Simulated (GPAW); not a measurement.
# Ga (P2_1/m) in GPAW: single point with PBE

Aim: the single point of Ga with PBE.

All numbers are computed with GPAW 26.7.0; they aren't measurements. Logs are shortened: lines on timing, memory, paths and dates and some standing lists are left out, and cuts for length are marked. The log counts tension as positive stress, the text compression.

### 1 The crystal as given

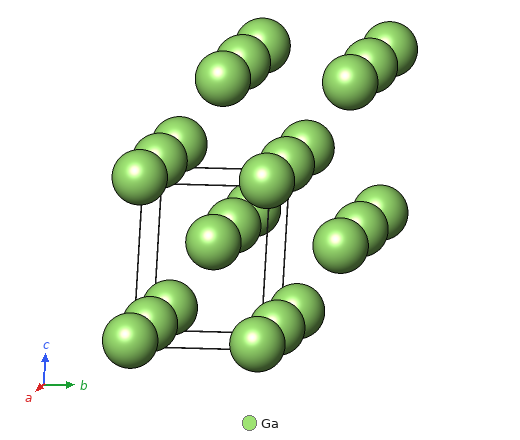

The structure, seen slightly off an axis (gallium green).

This isn't the form of Ga at room conditions, which is orthorhombic.

### 2 Single point, PBE

Contents of run.py:

```python
from ase import Atoms
from ase.dft.bandgap import bandgap
from ase.io import write
from ase.units import GPa
from gpaw import GPAW, PW

atoms = Atoms(['Ga', 'Ga'],
              cell=[[2.7784220849, 0.0, 0.0],
                    [0.0, 3.28160879, 0.0],
                    [-1.3434310986, 0.0, 3.9902731763]],
              scaled_positions=[[0.13459627, 0.75, 0.77016683],
                                [0.86540373, 0.25, 0.22983317]],
              pbc=True)

calc = GPAW(mode=PW(400),
            xc='PBE',
            kpts={'size': (8, 7, 6), 'gamma': True},
            occupations={'name': 'fermi-dirac', 'width': 0.05},
            nbands=10,
            maxiter=120,
            txt='gpaw.txt')
atoms.calc = calc
energy = atoms.get_potential_energy()
forces = atoms.get_forces()
stress = atoms.get_stress()
calc.write('gs.gpw')
write('result.traj', atoms)
print(f'Energy: {energy:.6f} eV')
print('Forces (eV/A):')
print(forces.round(4))
print('Stress (GPa):', (stress / GPa).round(3))
print('Fermi level:', round(calc.get_fermi_level(), 4), 'eV')
print(f'Gap: {bandgap(calc)[0]:.4f} eV, direct: {bandgap(calc, direct=True)[0]:.4f} eV')
```

Potentials or basis: GPAW PAW data sets (gpaw-data 1.2.1), pw.

Started as:

```console
$ OMP_NUM_THREADS=1 python run.py
```

gpaw.txt:

```text
__  _  _
 | _ |_)|_||  |
 |__||  | ||/\| - 26.7.0

Input parameters:
  mode=PW(ecut=400.0),
  kpts=MonkhorstPack(size=(8, 7, 6), gamma=True),
  maxiter=120,
  nbands=10,
  occupations=Occupations(name='fermi-dirac', width=0.05),
  xc=XC(name='PBE')

Diagonalizing LCAO Hamiltonian
Converting LCAO to pw mode

        Ga

              Ga

Atoms  # Å, Bohr magnetons
|   | symbol |         x |        y |        z |    initial magnetic moments |
|---|--------|-----------|----------|----------|-----------------------------|
| 0 |     Ga | -0.660701 | 2.461207 | 3.073176 | ( 0.0000,  0.0000,  0.0000) |
| 1 |     Ga |  2.095692 | 0.820402 | 0.917097 | ( 0.0000,  0.0000,  0.0000) |

Unit cell  # Å
| periodic |         x |        y |        z |  lengths |     angles |
|----------|-----------|----------|----------|----------|------------|
|      yes |  2.778422 | 0.000000 | 0.000000 | 2.778422 |  90.000000 |
|      yes |  0.000000 | 3.281609 | 0.000000 | 3.281609 | 108.607169 |
|      yes | -1.343431 | 0.000000 | 3.990273 | 4.210355 |  90.000000 |

Number of symmetries: 2
Symmetry operations  # r_c * U_cc + t_c -> r_c
|   | kind |            matrix            |
|---|------|------------------------------|
| 0 |  E   |  1, 0, 0,  0, 1, 0,  0, 0, 1 |
| 1 |  i   | -1, 0, 0,  0,-1, 0,  0, 0,-1 |

BZ-sampling:
  Number of BZ points: 336
  Number of IBZ points: 170

  Monkhorst-Pack size: [8, 7, 6]
  Monkhorst-Pack shift: [0.0625, 0.0, 0.08333333333333333]

K-points  # in reciprocal-cell coordinates
|     |                                coordinates |     weight |
|-----|--------------------------------------------|------------|
|   0 | (  0.00000000,   0.00000000,   0.00000000) | 0.00297619 |
|   1 | (  0.00000000,   0.00000000,   0.16666667) | 0.00595238 |
|   2 | (  0.00000000,   0.00000000,   0.33333333) | 0.00595238 |
|   3 | (  0.00000000,   0.00000000,   0.50000000) | 0.00297619 |
|   4 | (  0.00000000,   0.14285714,  -0.33333333) | 0.00595238 |
|   5 | (  0.00000000,   0.14285714,  -0.16666667) | 0.00595238 |
|   6 | (  0.00000000,   0.14285714,   0.00000000) | 0.00595238 |
|   7 | (  0.00000000,   0.14285714,   0.16666667) | 0.00595238 |
|   8 | (  0.00000000,   0.14285714,   0.33333333) | 0.00595238 |
|   9 | (  0.00000000,   0.14285714,   0.50000000) | 0.00595238 |
| ... |                                            |            |
| 169 | (  0.50000000,   0.42857143,   0.50000000) | 0.00595238 |

Plane wave coefficients: 674
Cutoff: 400.0 eV

Spin-components: 1 (collinear spins)
Bands:           10
Projectors:      10
Spin-degeneracy: 2
Datatype:        complex128

Parallelization:
  kpt:    1
  domain: 1
  band:   1

Density:
  Valence electrons: 6.0
  Components: 1
  Grid points: [14 16 20]
  Charge: 0.0  # |e|

Potential:
  Grid points: [14 16 20]

species:
  Ga:
    name:    Gallium
    Z:       31.0
    valence: 3
    core:    28
    charge:  0.0  # [|e|]
    compensation charges:
      type: gauss
      rc: 0.37  # [Å]
      lmax: 2
    cutoffs:
      filter: 2.06  # [Å]
      core: 4.17  # [Å]
    projectors
    | kind |    occ | energy [eV] | rcut [Å] |
    |------|--------|-------------|----------|
    |   4s |  2.000 |      -8.945 |    1.164 |
    |   4p |  1.000 |      -2.580 |    1.164 |
    |    s |        |      18.266 |    1.164 |
    |    p |        |      24.631 |    1.164 |
    |    d |        |       0.000 |    1.164 |

    Using partial waves for Ga as LCAO basis

Reference energy: -105769.343058  # eV

eigensolver:
  PPCG
  Converge bands: occupied
  niter=2

density mixing:
  MSR1-Mixer
  Pratt-step length: 0.05
  Maximum mixing coefficient: 0.75
  Old densities: 10
  SVD Regularization: 0.005
  Good broyden scale: 1.0
  Trust region scale: 1.0
  Backstep threshold: 4.0
  History deletion threshold: 6.0
  Fourier metric: weight=20.0, sigma=0.015

occupation numbers:
  Fermi-Dirac:
    width: 0.0500  # eV

poisson solver:
  ecut: 3200.0  # eV

xc functional:
  name: PBE with 2 nearest neighbor stencil

convergence criteria:
- Maximum [total energy] change in last 3 cyles: 0.0005 eV / valence electron
- Maximum integral of absolute [dens]ity change: 0.0001 electrons / valence electron
- Maximum integral of absolute [eigenst]ate change: 4e-08 eV^2 / valence electron
maximum number of iterations: 120

SCF iterations
|iter     | |      energy | eigst |  dens |
|---------|-|-------------|-------|-------|
|iter:   1| |   -5.763693 | -0.90 |       |
|iter:   2| |   -5.763044 | -3.23 | -1.05 |
|iter:   3| |   -5.754281 | -3.61 | -1.08 |
|iter:   4| |   -5.753968 | -4.31 | -1.59 |
|iter:   5| |   -5.753980c| -5.72 | -2.66 |
|iter:   6| |   -5.753982c| -6.81 | -3.22 |
|iter:   7| |   -5.753982c| -7.56c| -4.11c|

Converged in 7 steps
Energy contributions relative to reference atoms: (reference = -105769.343058)

Energy contributions:
  Kinetic:          21.577499
  Coulomb:         -17.254924
  Zero:              0.022087
  External:          0.000000
  Xc:              -10.093910
  Entropy:          -0.009467
  Spinorbit:         0.000000
  ----------------------------
  Free energy:      -5.758715
  Extrapolated:     -5.753982

dipole moment: (-0.000021, -0.000048, -0.000059)  # |e|*Ang

Fermi level: 6.671
Eigenvalues  # (at kpt = [0.000, 0.000, 0.000])
| band index |      eig [eV] | occ [0-2] |
|------------|---------------|-----------|
|          0 |        -4.869 |     2.000 |
|          1 |         4.447 |     2.000 |
|          2 |         5.072 |     2.000 |
|          3 |         8.367 |     0.000 |
|          4 |        12.131 |     0.000 |
|          5 |        15.737 |     0.000 |
|          6 |        16.875 |     0.000 |
|          7 |        17.237 |     0.000 |
|          8 |        17.617 |     0.000 |
|          9 |        19.225 |     0.000 |

No gap
No difference between direct/indirect transitions

Forces  # eV/Ang
|        x |        y |        z |
|----------|----------|----------|
|  0.00645 | -0.00000 | -0.11689 |  # Ga   0
| -0.00645 |  0.00000 |  0.11689 |  # Ga   1

Stress tensor  # eV/Ang^3
|         x |         y |         z |
|-----------|-----------|-----------|
| -0.013394 |  0.000000 | -0.000724 |
|  0.000000 | -0.023903 | -0.000000 |
| -0.000724 | -0.000000 | -0.030386 |

# Writing to gs.gpw (mode='')
```

stdout:

```text
Energy: -5.753982 eV
Forces (eV/A):
[[ 0.0064 -0.     -0.1169]
 [-0.0064  0.      0.1169]]
Stress (GPa): [-2.146 -3.83  -4.868 -0.    -0.116  0.   ]
Fermi level: 6.6712 eV
Gap: 0.0000 eV, direct: 0.0000 eV
```

Run time: 38 s. Hardware: 1 thread of AMD EPYC, shared host; peak memory 0.16 GiB.

The run converged, but some of its settings lie outside the range that counts as converged, so its numbers aren't taken as properties of the crystal.

What came out:

```
Free energy            : -5.7587 eV
Pressure               : 3.6 GPa
Largest force          : 0.117 eV/Å
Band gap on the k mesh : none (metal or under the smearing width)
```

Caveat: the cutoff is short for stress and forces, so pressures can be off by a GPa or more.
